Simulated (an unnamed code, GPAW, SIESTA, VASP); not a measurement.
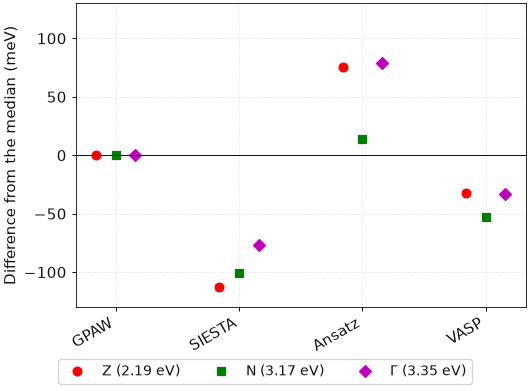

Lowest conduction level at each named k point, counted from the valence-band top at Z, for BaO2, space group I4/mmm (No. 139), 3 atoms in the primitive cell; a = 3.802 Å, c = 6.779 Å (tetragonal axes). Four programs ran PBE (no spin polarisation, no spin-orbit coupling) on the same cell and 10×10×10 k mesh. The plot shows each result less the median of the plane-wave runs, which the legend gives. In reduced coordinates of the cell that was run, Z is (0.5, 0.5, −0.5) and N is (0, 0.5, 0).

### What spread should one expect between these programs?

The plane-wave programs (unnamed code, GPAW and VASP) agree within 112 meV at these points. SIESTA departs by up to −113 meV (at Z).

```
program         kind  valence electrons  Z (eV)  N (eV)  Γ (eV)
   GPAW  plane waves                 22   2.189   3.174   3.351
 SIESTA  local basis                 22   2.076   3.073   3.274
 unnamed  plane waves                 22   2.265   3.188   3.430
   VASP  plane waves                 22   2.157   3.121   3.318
```

Settings. GPAW PAW data sets (gpaw-data 1.2.1), 800 eV cutoff, Fermi-Dirac smearing of 0.05 eV (GPAW 26.7.0). PseudoDojo 0.4 standard (PBE files), Fermi-Dirac smearing of 0.05 eV (SIESTA 5.4.2). Unnamed-code PAW, 420 eV cutoff, Fermi-Dirac smearing of 0.05 eV (unnamed code). VASP PAW PBE potentials, release 64 (Ba_sv, O), 520 eV cutoff, Fermi-Dirac smearing of 0.05 eV (VASP 6.6.1).

Spin-orbit coupling is left out, which matters for Ba. LDA, GGA and most meta-GGA functionals understate gaps. SIESTA: the basis of atomic orbitals isn't converged, which shifts gaps and empty levels.

How long it took:

- unnamed code: 3.2 s of wall time on 2 threads of an Arm Neoverse V1, started by `dft run input.yaml --threads 2 --pin off --max-ram 5120MiB --backend cpu --events-out ev --progress --plain --runs-dir out`.
- GPAW: on 1 thread of an Arm Neoverse V1, started by `OMP_NUM_THREADS=1 python run.py`.
- VASP: on 1 core of an Intel Xeon Platinum 8488C (Sapphire Rapids), started by `mpirun -np 1 vasp_std > vasp.out`.
- SIESTA: on 1 thread of an Arm Neoverse V1, started by `siesta BaO2.fdf > BaO2.out 2>&1`.

Time is that of a single run on a host shared with other jobs, which can slow it. A run may also have computed things that aren't shown. The unnamed code was a development build.
